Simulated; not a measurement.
Here is a crystal structure:

```
CELL_PARAMETERS angstrom
9.77165 0.00000 0.00000
0.00000 8.38276 0.00000
0.00000 0.00000 4.98315
ATOMIC_POSITIONS crystal
Si 0.90796 0.35025 0.49990
Si 0.09204 0.64975 0.49990
Si 0.09204 0.85025 0.99990
Si 0.90796 0.14975 0.99990
O 0.94115 0.20287 0.30294
O 0.00000 0.00000 0.91984
O 0.94115 0.29713 0.80294
O 0.05885 0.79713 0.30294
O 0.25000 0.59926 0.46907
O 0.75000 0.40074 0.46907
O 0.00000 0.50000 0.41984
O 0.05885 0.70287 0.80294
Si 0.40796 0.85025 0.99990
Si 0.59204 0.14975 0.99990
Si 0.59204 0.35025 0.49990
Si 0.40796 0.64975 0.49990
O 0.44115 0.70287 0.80294
O 0.50000 0.50000 0.41984
O 0.44115 0.79713 0.30294
O 0.55885 0.29713 0.80294
O 0.75000 0.09926 0.96907
O 0.25000 0.90074 0.96907
O 0.50000 0.00000 0.91984
O 0.55885 0.20287 0.30294
```

### Interpret the file: composition, symmetry and coordination.

The material is SiO₂. The structure has Ima2 (No. 46) symmetry and a body-centred orthorhombic lattice. The cell has 24 atoms, namely 8 Si, 16 O. The polyhedra are SiO4 tetrahedra; they share corners. Si is linked to four O in a tetrahedral arrangement at 1.59 to 1.61 Å. About every O there are two Si in a bent arrangement at 1.59 to 1.61 Å. The bonds build a three-dimensional framework.

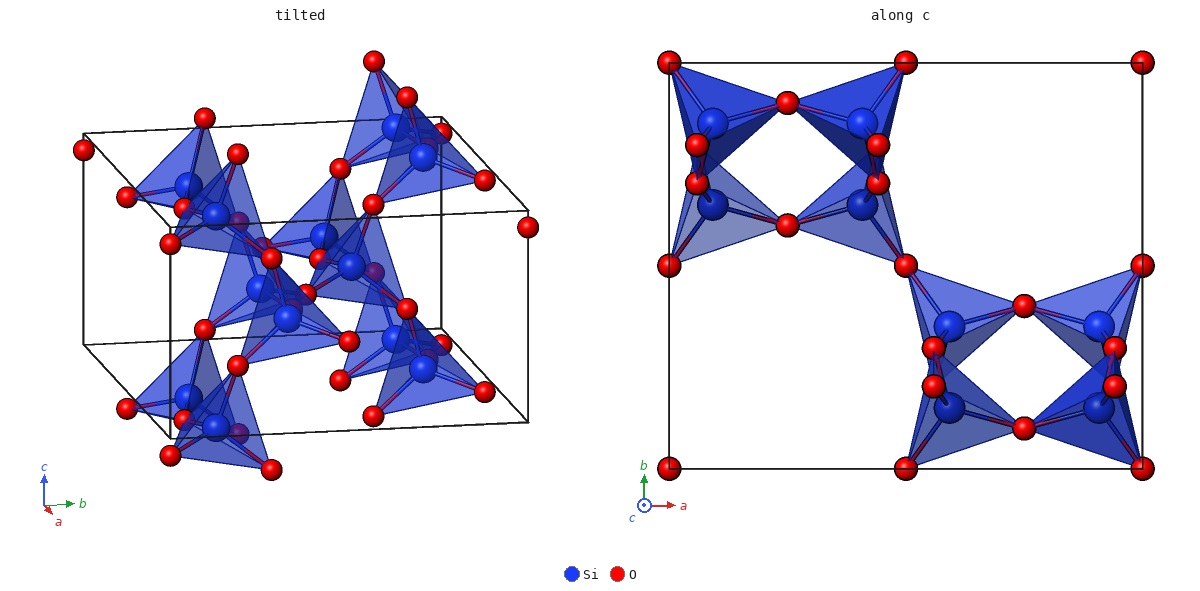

This polyhedral model is shown slightly off an axis and along the c axis. The edges of the conventional unit cell are marked. A few atoms beyond the faces are included. Colours: silicon blue, oxygen red.

The structure comes from a structure listed in the Materials Project. It was relaxed with DFT LDA, scalar-relativistic, plane waves, PAW under a constraint or pressure on the cell, so some stress remains.

Cost: the run behind this (12 atoms in its input) took 3.3 min of wall time on 2 threads of Arm Neoverse V1, with a peak memory of 0.62 GiB. Launch command: `dft run input.yaml --threads 2 --pin off --max-ram 5120MiB --backend cpu --events-out ev --progress --plain --runs-dir out`. The host was shared, and the program was a development build.
